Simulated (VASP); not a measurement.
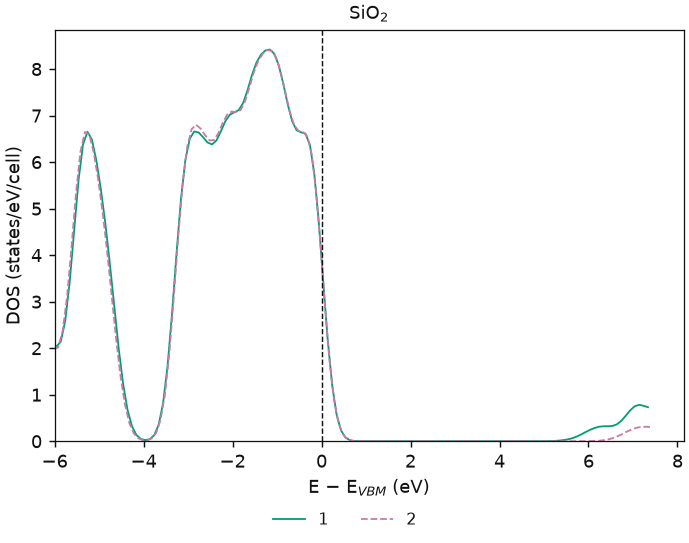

Total densities of states of SiO2, space group P3_121, 9 atoms in the cell (a = 4.949 Å, c = 5.444 Å (hexagonal axes)), by two methods on the same cell. The DOS curves are built from the levels of the k mesh with Gaussians 0.55 eV wide, which also blur the band edges; ripples of that width can come from the mesh. Each is counted from its own valence-band top.

> Which curve is which? The methods: r2SCAN, LDA.

1 is LDA; 2 is r2SCAN. LDA gives a gap of 5.59 eV and r2SCAN gives a gap of 6.48 eV.

Settings. LDA: VASP PAW LDA potentials, release 64 (Si, O), no spin polarisation, no spin-orbit coupling, 6×6×5 k mesh, 520 eV cutoff, Gaussian smearing of 0.03 eV (VASP 6.6.1). r2SCAN: VASP PAW PBE potentials, release 64 (Si, O), no spin polarisation, no spin-orbit coupling, 6×6×5 k mesh, 520 eV cutoff, Gaussian smearing of 0.03 eV (VASP).

Gaps are the smallest over all k points computed. The cell is at −3 GPa in r2SCAN and −4 GPa in LDA. LDA, GGA and most meta-GGA functionals understate gaps. The cell was derived from a database entry in an earlier step, so it needn't be the measured one. r2SCAN: the PAW data sets were made with another functional.

Wall-clock times with 9 atoms in the input: LDA band structure, 78 s; r2SCAN band structure, 4.2 min. They ran on 4 MPI ranks of Intel Xeon 6975P-C (Granite Rapids). Launch command: `mpirun -np 4 vasp_std > vasp.out`. Each time covers all that its run computed. The hosts were shared with other jobs, which can slow a run.
